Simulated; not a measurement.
**Two runs on Ti₃Al**

System: Ti₃Al (I4/mmm, 4 atoms in the cell).
Method of the first run: DFT r2SCAN, scalar-relativistic, plane waves, PAW, spin-polarised.

The structure derives from a Materials Project entry. Text and figures count atoms from 1; the logs count them from 0 in places.

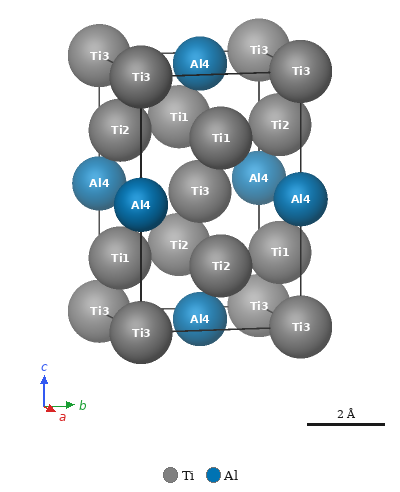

Figure 1. The structure as given in the input (spheres-only view of the cell 2 times as large as that of the calculation, set on its symmetry axes, seen slightly off an axis; atoms are numbered from 1 in the order of the input). An atom can appear more than once, as a periodic image.

## Input file, the first run
```yaml
crystal:
  lattice:
    - [0.0, 3.0688439189, 3.3918801209]
    - [3.0688439189, 0.0, 3.3918801209]
    - [3.0688439189, 3.0688439189, 0.0]
  atoms:
    - { symbol: Ti, position: [0.75, 0.75, 0.75], spin: 0.3 }
    - { symbol: Ti, position: [0.25, 0.25, 0.25], spin: 0.3 }
    - { symbol: Ti, position: [0.0, 0.0, 0.0], spin: 1.5 }
    - { symbol: Al, position: [0.5, 0.5, 0.5] }
basis:
  ecutwfc: 500
kpoints:
  mp_grid: { grid: [14, 14, 14] }
hamiltonian:
  xc: r2scan
scf:
  occupations: { method: gaussian, width: 0.15 }
output:
  forces: true
  stress: true
  eigenvalues: true
  populations: true
  write_density: true
  write_potential: true
  elf: true
  volumetric_format: npy
magnetization:
  spin_polarized: true
```

Launched with:
```bash
dft run input.yaml --threads 2 --pin off --max-ram 5120MiB --backend cpu --events-out ev --progress --plain --runs-dir out
```

Hardware: 2 threads of Intel Xeon @ 2.50GHz (Skylake/Cascade Lake), 16 GiB of memory available, shared host.

## Output, shortened to warnings, some set-up lines, iterations and results (the first run)
```
Basis set: ecut = 500 eV, 1629 PW (Γ), exchange–correlation on 144×144×128 points (64 copies of the dense FFT grid, shifted against one another)
Symmetry: 16 space group operations
k-points: 244 of 2744
Initial density: superposition of atomic densities (chi_scale 0.1, normalization cell)
[...]
SCF iter   1: F=—  HF=-8054.625636 eV  |F-HF|=—  |Δ(HF+E_count)|=         —  Δρ=3.82e-2 (↑3.82e-2 ↓2.38e-2)  dr2=2.13e0  dr2_τ=1.78e-2  dr2_m=1.31e-1  M=1.862 μB ∫|m|=1.897 …
SCF iter   2: F=—  HF=-8054.304761 eV  |F-HF|=—  |Δ(HF+E_count)|=   3.21e-1  Δρ=1.83e-2 (↑1.70e-2 ↓1.83e-2)  dr2=7.96e-1  dr2_τ=2.88e-3  dr2_m=9.44e-3  M=2.059 μB ∫|m|=2.135 …
SCF iter   3: F=—  HF=-8054.135106 eV  |F-HF|=—  |Δ(HF+E_count)|=   1.70e-1  Δρ=8.71e-3 (↑7.33e-3 ↓8.71e-3)  dr2=1.21e-1  dr2_τ=1.05e-3  dr2_m=8.14e-3  M=2.296 μB ∫|m|=2.419 …
SCF iter   4: F=—  HF=-8054.281826 eV  |F-HF|=—  |Δ(HF+E_count)|=         —  Δρ=5.14e-3 (↑5.14e-3 ↓4.70e-3)  dr2=5.71e-2  dr2_τ=4.37e-4  dr2_m=1.27e-3  M=2.457 μB ∫|m|=2.578 …
SCF iter   5: F=—  HF=-8054.321352 eV  |F-HF|=—  |Δ(HF+E_count)|=   3.95e-2  Δρ=3.84e-3 (↑3.84e-3 ↓3.64e-3)  dr2=3.81e-2  dr2_τ=2.35e-4  dr2_m=1.11e-4  M=2.488 μB ∫|m|=2.609 …
[... 6 lines ...]
SCF iter  12: F=—  HF=-8054.356850 eV  |F-HF|=—  |Δ(HF+E_count)|=   5.95e-7  Δρ=1.36e-5 (↑1.36e-5 ↓1.06e-5)  dr2=9.61e-8  dr2_τ=3.00e-9  dr2_m=5.79e-8  M=2.450 μB ∫|m|=2.576 …
SCF iter  13: F=—  HF=-8054.356851 eV  |F-HF|=—  |Δ(HF+E_count)|=   5.74e-7  Δρ=7.66e-6 (↑7.66e-6 ↓6.02e-6)  dr2=6.32e-8  dr2_τ=1.34e-9  dr2_m=1.33e-8  M=2.450 μB ∫|m|=2.576 …
SCF iter  14: F=—  HF=-8054.356851 eV  |F-HF|=—  |Δ(HF+E_count)|=   8.69e-8  Δρ=4.18e-6 (↑4.18e-6 ↓3.49e-6)  dr2=3.67e-8  dr2_τ=4.10e-10  dr2_m=3.93e-10  M=2.449 μB …
SCF iter  15: F=-8054.356851 eV  HF=-8054.356851 eV  |F-HF|=1.18e-8  |Δ(HF+E_count)|=   1.18e-7  Δρ=2.70e-6 (↑1.93e-6 ↓2.70e-6)  dr2=4.29e-9  dr2_τ=1.97e-10  dr2_m=1.70e-9  …
SCF 1 converged in 15 iterations: F = -8054.356851 eV  dr2 = 4.29e-9
the search or the solves at the SCF's close seem to have found levels that the self-consistency loop had missed (the run counts 4). By its estimate they hold under 1e-12 electrons; where the run keeps them, the occupations were computed again with them
this state was not tested for a lower state beside it, because the mixer in use, unlike msr1, does not test its closes by its own steps (another_mixer; see scf.mixing.algorithm and scf.lower_state_search)
SCF converged after 15 iterations
Magnetization: 2.4492 μB (20.7246 up, 18.2754 down)
Absolute magnetization: 2.5824 μB (∫|ρ↑−ρ↓|, with the PAW one-centre terms)
Spin contamination: 0.1501 ħ² per cell (⟨S²⟩ above its minimum at these occupations)
Per-site moments (μB) at R_I (Å): [(0.3136637289730513, 1.1360697980489254), (0.31366372897305134, 1.1360697980489258), (1.2569391198970008, 1.1360697980489254), (-0.04238101411367152, 1.1360697980489254)]
Free energy (F): -8054.356851 eV
Harris-Foulkes:  -8054.356851 eV  (|F-HF|=1.18e-8)
Internal energy: -8054.314096 eV  (E = F + TS)
E sigma→0 (E₀):  -8054.335473 eV
Entropy (-TS):   -0.042755 eV (-10.689 meV/atom)
Fermi energy:    12.785147 eV
--- Per-component energies (eV) ---
  E_band       = -498.136970
  E_kinetic    = 847.785871
  E_local      = -2727.816057  (includes V_loc(G=0)·N_el)
  E_nonlocal   = 34.630275
  E_hartree    = 1149.480283
  E_xc         = -317.904017
  E_vxc        = -433.200191  (∫ρ·V_xc dr)
  E_paw        = -3645.889505  (= ΣΔE_a)
  E_vpaw       = -547.418307  (= ΣTr[D̂ρ^β])
  E_aug_tail   = 0.000290  (compensation charges beyond the density's cutoff)
  E_vtau       = 28.923606  (kinetic-family band-sum trace: ∫τ·v_τ [+ j·A + Jᵃ·Aᵃ] dr)
  E_ewald      = -3393.780756
  E_core_change = -0.820479  (= ΣΔE_core)
  E_smearing   = -0.042755  (= −TS)
  E_closure    = -0.000000  (closes the sum)
  Σ components = -8054.356851   (vs F -8054.356851, Δ=0.00e0)
--- Forces (eV/Å), atoms counted from 1 ---
  atom   1  Ti     0.00000000     0.00000000    -0.00000000
  atom   2  Ti    -0.00000000     0.00000000     0.00000000
  atom   3  Ti     0.00000000     0.00000000     0.00000000
  atom   4  Al     0.00000000    -0.00000000     0.00000000
  max |Σ_I F_I| component: 2.78e-17 eV/Å
--- Stress (GPa, compression-positive) ---
        8.247300       0.000000      -0.000000
        0.000000       8.247300      -0.000000
       -0.000000      -0.000000       4.338057
  P = ⅓ Tr σ = 6.9442 GPa (69.442 kbar)
--- Löwdin populations: 4 sites ---
  site symbol       q [e]    m [muB]
     0     Ti     11.5360     0.3849
     1     Ti     11.5360     0.3849
     2     Ti     11.6701     1.6151
     3     Al      3.9093    -0.0471
  spilling = 0.008940 (of n_electrons = 39.000000)
```

For the second run the input was changed thus:
```diff
-    - [0.0, 3.0688439189, 3.3918801209]
-    - [3.0688439189, 0.0, 3.3918801209]
-    - [3.0688439189, 3.0688439189, 0.0]
+    - [0.0, 3.2303620199, 3.0688439189]
+    - [3.2303620199, 0.0, 3.0688439189]
+    - [3.2303620199, 3.2303620199, 0.0]
```

How does the second run compare with the first run?

With the same functional and potentials, the second run lies 11.7 meV per atom lower. The net moment of the cell goes from 2.45 to 2.39 μB. The pressure goes from 6.94 to 6.51 GPa. The volume per atom goes from 15.97 to 16.01 Å³. The SCF takes 16 iterations against 15. The plane waves at Γ go from 1629 to 1583.

## Output, shortened to warnings, some set-up lines, iterations and results (the second run)
```
Basis set: ecut = 500 eV, 1583 PW (Γ), exchange–correlation on 144×144×144 points (64 copies of the dense FFT grid, shifted against one another)
Symmetry: 16 space group operations
k-points: 244 of 2744
Initial density: superposition of atomic densities (chi_scale 0.1, normalization cell)
[...]
SCF iter   1: F=—  HF=-8054.673161 eV  |F-HF|=—  |Δ(HF+E_count)|=         —  Δρ=3.77e-2 (↑3.77e-2 ↓2.40e-2)  dr2=2.16e0  dr2_τ=1.74e-2  dr2_m=1.20e-1  M=1.896 μB ∫|m|=1.938 …
SCF iter   2: F=—  HF=-8054.361616 eV  |F-HF|=—  |Δ(HF+E_count)|=   3.12e-1  Δρ=1.86e-2 (↑1.69e-2 ↓1.86e-2)  dr2=8.04e-1  dr2_τ=2.99e-3  dr2_m=1.18e-2  M=2.121 μB ∫|m|=2.207 …
SCF iter   3: F=—  HF=-8054.188982 eV  |F-HF|=—  |Δ(HF+E_count)|=   1.73e-1  Δρ=8.56e-3 (↑7.10e-3 ↓8.56e-3)  dr2=1.20e-1  dr2_τ=1.00e-3  dr2_m=6.61e-3  M=2.356 μB ∫|m|=2.501 …
SCF iter   4: F=—  HF=-8054.330015 eV  |F-HF|=—  |Δ(HF+E_count)|=         —  Δρ=4.84e-3 (↑4.84e-3 ↓4.74e-3)  dr2=5.68e-2  dr2_τ=3.98e-4  dr2_m=5.21e-4  M=2.458 μB ∫|m|=2.611 …
SCF iter   5: F=—  HF=-8054.368848 eV  |F-HF|=—  |Δ(HF+E_count)|=   3.88e-2  Δρ=3.73e-3 (↑3.71e-3 ↓3.73e-3)  dr2=3.78e-2  dr2_τ=2.31e-4  dr2_m=3.66e-5  M=2.458 μB ∫|m|=2.616 …
[... 7 lines ...]
SCF iter  13: F=—  HF=-8054.403630 eV  |F-HF|=—  |Δ(HF+E_count)|=   5.46e-7  Δρ=8.58e-6 (↑7.14e-6 ↓8.58e-6)  dr2=5.75e-8  dr2_τ=2.16e-9  dr2_m=1.92e-8  M=2.395 μB ∫|m|=2.568 …
SCF iter  14: F=—  HF=-8054.403631 eV  |F-HF|=—  |Δ(HF+E_count)|=   5.21e-7  Δρ=4.46e-6 (↑4.00e-6 ↓4.46e-6)  dr2=1.70e-8  dr2_τ=6.74e-10  dr2_m=5.11e-9  M=2.394 μB ∫|m|=2.568 …
SCF iter  15: F=—  HF=-8054.403631 eV  |F-HF|=—  |Δ(HF+E_count)|=   1.31e-7  Δρ=1.54e-6 (↑1.13e-6 ↓1.54e-6)  dr2=2.72e-9  dr2_τ=5.85e-11  dr2_m=1.49e-10  M=2.394 μB …
SCF iter  16: F=-8054.403631 eV  HF=-8054.403631 eV  |F-HF|=7.55e-9  |Δ(HF+E_count)|=   5.28e-9  Δρ=1.06e-6 (↑9.35e-7 ↓1.06e-6)  dr2=3.04e-10  dr2_τ=2.59e-11  dr2_m=4.53e-10  …
SCF 1 converged in 16 iterations: F = -8054.403631 eV  dr2 = 3.04e-10
the search or the solves at the SCF's close seem to have found levels that the self-consistency loop had missed (the run counts 2). By its estimate they hold under 1e-12 electrons; where the run keeps them, the occupations were computed again with them
this state was not tested for a lower state beside it, because the mixer in use, unlike msr1, does not test its closes by its own steps (another_mixer; see scf.mixing.algorithm and scf.lower_state_search)
SCF converged after 16 iterations
Magnetization: 2.3936 μB (20.6968 up, 18.3032 down)
Absolute magnetization: 2.5894 μB (∫|ρ↑−ρ↓|, with the PAW one-centre terms)
Spin contamination: 0.1847 ħ² per cell (⟨S²⟩ above its minimum at these occupations)
Per-site moments (μB) at R_I (Å): [(0.28039480779782755, 1.1350925335255921), (0.28039480779782716, 1.1350925335255921), (1.2938396661374918, 1.1350925335255921), (-0.04831521368993375, 1.1350925335255921)]
Free energy (F): -8054.403631 eV
Harris-Foulkes:  -8054.403631 eV  (|F-HF|=7.55e-9)
Internal energy: -8054.364565 eV  (E = F + TS)
E sigma→0 (E₀):  -8054.384098 eV
Entropy (-TS):   -0.039066 eV (-9.766 meV/atom)
Fermi energy:    12.733663 eV
--- Per-component energies (eV) ---
  E_band       = -499.943311
  E_kinetic    = 847.434467
  E_local      = -2730.959288  (includes V_loc(G=0)·N_el)
  E_nonlocal   = 34.556075
  E_hartree    = 1150.266075
  E_xc         = -317.849795
  E_vxc        = -433.101293  (∫ρ·V_xc dr)
  E_paw        = -3645.836021  (= ΣΔE_a)
  E_vpaw       = -547.317687  (= ΣTr[D̂ρ^β])
  E_aug_tail   = 0.000298  (compensation charges beyond the density's cutoff)
  E_vtau       = 28.911713  (kinetic-family band-sum trace: ∫τ·v_τ [+ j·A + Jᵃ·Aᵃ] dr)
  E_ewald      = -3391.155896
  E_core_change = -0.820479  (= ΣΔE_core)
  E_smearing   = -0.039066  (= −TS)
  E_closure    = 0.000000  (closes the sum)
  Σ components = -8054.403631   (vs F -8054.403631, Δ=0.00e0)
--- Forces (eV/Å), atoms counted from 1 ---
  atom   1  Ti    -0.00000000     0.00000000     0.00000000
  atom   2  Ti    -0.00000000     0.00000000     0.00000000
  atom   3  Ti    -0.00000000     0.00000000     0.00000000
  atom   4  Al     0.00000000     0.00000000     0.00000000
  max |Σ_I F_I| component: 5.55e-17 eV/Å
--- Stress (GPa, compression-positive) ---
        5.233966       0.000000       0.000000
        0.000000       5.233966       0.000000
        0.000000       0.000000       9.075997
  P = ⅓ Tr σ = 6.5146 GPa (65.146 kbar)
--- Löwdin populations: 4 sites ---
  site symbol       q [e]    m [muB]
     0     Ti     11.5292     0.3408
     1     Ti     11.5292     0.3408
     2     Ti     11.6703     1.6663
     3     Al      3.9190    -0.0614
  spilling = 0.009034 (of n_electrons = 39.000000)
```

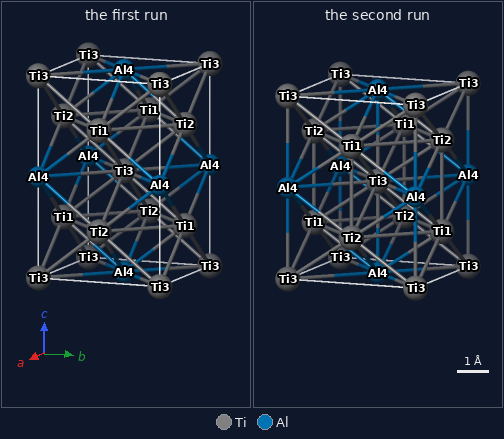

Figure 2. The two input geometries at one scale (ball-and-stick view of the cell 2 times as large as that of the calculation, set on its symmetry axes, seen slightly off an axis). No atom moves by more than 0.005 Å relative to the cell. Cell: a = b 4.340 → 4.568 Å (+5.3 %), c 6.784 → 6.138 Å (−9.5 %). Volume +0.3 %. Among the contacts that change: Ti1–Ti2 3.392 → 3.069 Å, Ti3–Al4 3.392 → 3.069 Å.

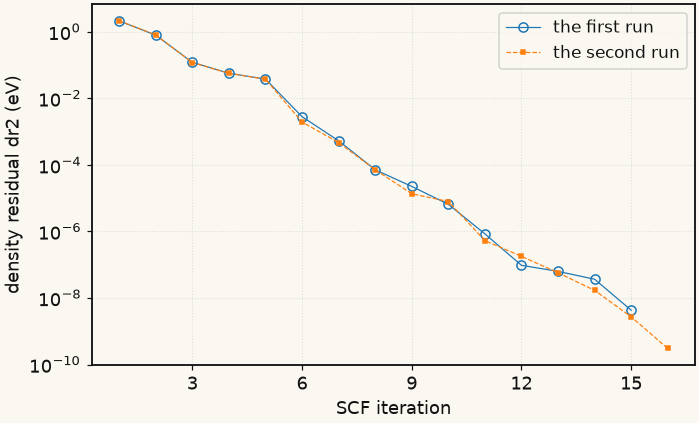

Figure 3. Convergence of the two runs: density residual dr2 against the SCF iteration. The first run takes 15 iterations in all, and the second run takes 16.

## The two runs side by side

```tsv
quantity	the first run	the second run
outcome	converged	converged
free energy per atom (eV)	−2013.5892	−2013.6009
energy per atom, smearing taken to zero (eV)	−2013.5839	−2013.5960
gap on the mesh (eV)	0.00	0.00
net moment of the cell (μB)	2.45	2.39
absolute moment of the cell (μB)	2.58	2.59
pressure (GPa)	6.94	6.51
volume per atom (Å³)	15.97	16.01
largest force (eV/Å)	0.000	0.000
SCF iterations	15	16
irreducible k-points	244	244
plane waves at Γ	1629	1583
wall time (shared host)	85 s	83 s
```

For both runs: The electronic state found may not be the lowest one. Warnings: no lower state was ruled out. For the first run: The cell is under a pressure of 6.9 GPa at this level, so it is not at its volume of zero pressure. For the second run: The cell is under a pressure of 6.5 GPa at this level, so it is not at its volume of zero pressure.
